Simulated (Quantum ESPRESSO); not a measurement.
# Ge2Mo: 7 runs along one coordinate

System: Ge2Mo (I4/mmm, 3 atoms in the cell).
Method: Kohn-Sham DFT of a periodic cell, r2SCAN, SG15 PBE 1.2, no spin polarisation (Quantum ESPRESSO 7.5).

The 7 runs differ only in the geometry, by an even scaling of the cell at fixed fractional positions. The structure derives from a Materials Project entry.

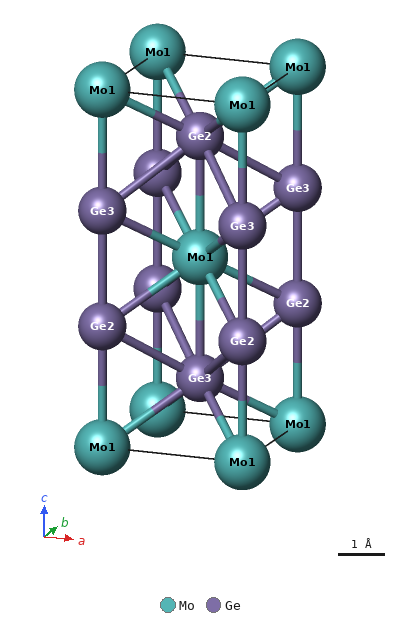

Figure 1. The structure of run 4 (ball-and-stick view of the cell 2 times as large as that of the calculation, set on its symmetry axes, seen slightly off an axis; atoms are numbered from 1 in the order of the input). An atom can appear more than once, as a periodic image.

**Input of run 4**
```
&CONTROL
  calculation = 'scf'
  prefix = 'pwscf'
  outdir = './tmp'
  pseudo_dir = './pseudo'
  tprnfor = .true.
  tstress = .true.
  disk_io = 'nowf'
/
&SYSTEM
  ibrav = 0
  nat = 3
  ntyp = 2
  ecutwfc = 70
  nbnd = 30
  input_dft = 'r2scan'
  occupations = 'smearing'
  smearing = 'fd'
  degauss = 0.00367493
  nosym = .true.
  nr1 = 60
  nr2 = 60
  nr3 = 60
/
&ELECTRONS
  conv_thr = 1d-08
  electron_maxstep = 120
  mixing_beta = 0.5
/
ATOMIC_SPECIES
Mo    95.9500 Mo_ONCV_PBE-1.2.upf
Ge    72.6300 Ge_ONCV_PBE-1.2.upf
CELL_PARAMETERS angstrom
  -1.6600964644    1.6600964644    4.0931896642
   1.6600964644   -1.6600964644    4.0931896642
   1.6600964644    1.6600964644   -4.0931896642
ATOMIC_POSITIONS crystal
Mo     0.0000000000    0.0000000000    0.0000000000
Ge     0.3383257100    0.3383257100    0.0000000000
Ge     0.6616742900    0.6616742900    0.0000000000
K_POINTS automatic
4 4 4 0 0 0
```

Command:
```bash
OMP_NUM_THREADS=1 mpirun -n 2 pw.x -nk 2 -in pw.in > pw.out
```

Run 5 differs from it as follows:
```diff
-  -1.6600964644    1.6600964644    4.0931896642
-   1.6600964644   -1.6600964644    4.0931896642
-   1.6600964644    1.6600964644   -4.0931896642
+  -1.6710908011    1.6710908011    4.1202976705
+   1.6710908011   -1.6710908011    4.1202976705
+   1.6710908011    1.6710908011   -4.1202976705
```

**Results, with one run withheld**

| run | volume per atom (Å³) | free energy per atom, from the lowest run given (meV) | pressure (GPa) |
| --- | --- | --- | --- |
| 1 | 14.138 | 20.09 | 9.85 |
| 2 | 14.439 | 5.94 | 5.21 |
| 3 | 14.740 | 0.00 | 1.09 |
| 4 | 15.041 | 1.38 | −2.59 |
| 5 | 15.341 | ? | ? |
| 6 | 15.642 | 22.99 | −8.77 |
| 7 | 15.943 | 41.86 | −11.36 |

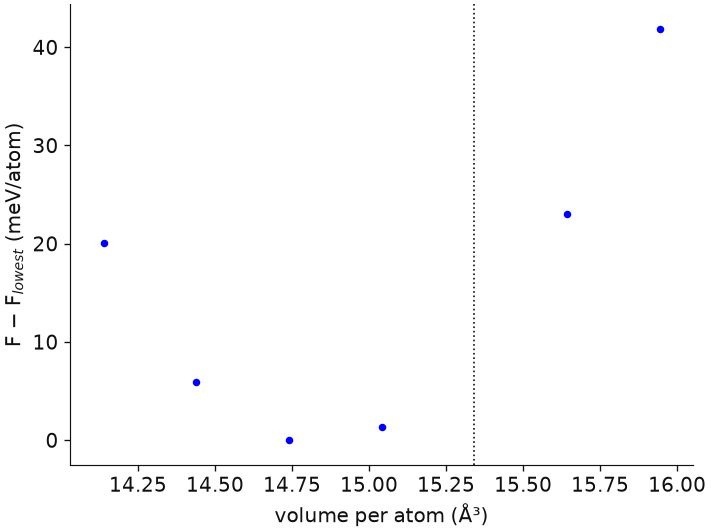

Figure 2. Free energy per atom of the runs given; the dotted line marks run 5.

Fit the runs given and predict run 5.

A cubic polynomial in V^(−2/3) (the Birch–Murnaghan form), fitted to the 6 runs given, misses them by at most 0.01 meV per atom. With x = V^(−2/3) − 0.16465 Å⁻², it reads F = 0.42306 − 1437.1 x + 6.987e+05 x² + 1.5094e+06 x³ (meV per atom). At run 5 it gives 9.27 meV per atom, and the run itself gives 9.28. The slope of the fit gives a pressure −dF/dV of −5.81 GPa there, and the run prints −5.86 GPa. The two needn't agree exactly: the fit is approximate, and the printed stress carries an error of its own. The fit has its minimum at 14.829 Å³ per atom, where V d²F/dV² gives 185 GPa. Cell shape and fractional positions are held, so this is the stiffness under even scaling; the relaxed bulk modulus wasn't computed.

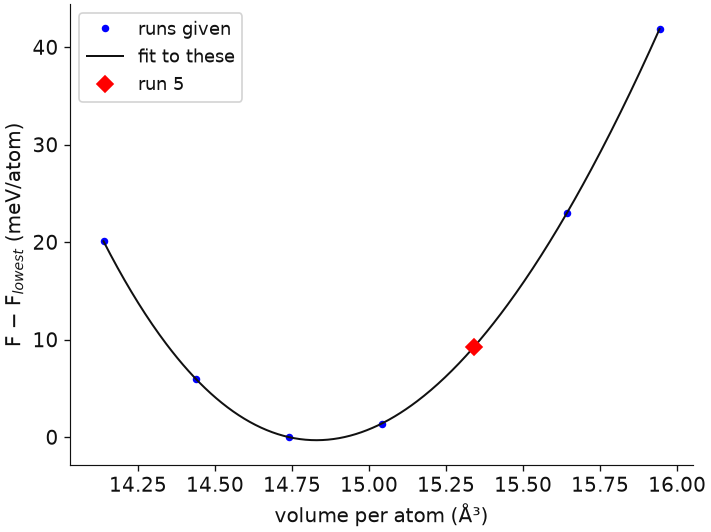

Figure 3. The fit and the withheld run.

**Some lines of the output (run 5)**
```
[...]
     total energy              =    -418.19976571 Ry
     total energy              =    -418.50946431 Ry
     total energy              =    -418.51971023 Ry
     total energy              =    -418.52593204 Ry
     total energy              =    -418.53035916 Ry
     total energy              =    -418.53048556 Ry
     total energy              =    -418.53049816 Ry
     total energy              =    -418.53049855 Ry
     total energy              =    -418.53049861 Ry
     the Fermi energy is    19.1245 ev
!    total energy              =    -418.53049862 Ry
     The total energy is F=E-TS. E is the sum of the following terms:
     Computing stress (Cartesian axis) and pressure
          total   stress  (Ry/bohr**3)                   (kbar)     P=      -58.60
```

Notes: Further notes kept with the run: potentials made for another functional. Points of doubt noted for this run: coarse mesh; potentials made for another functional. The k-point mesh may be coarse for a cell of this size, so the results may not be converged.

Run times: 6 timed runs behind this (r2SCAN single point; inputs of 3 atoms) needed 3 to 3.8 min of wall time each (median 3.1 min), on 2 MPI ranks of Arm Neoverse V2. The hosts were shared, so the times are rough.
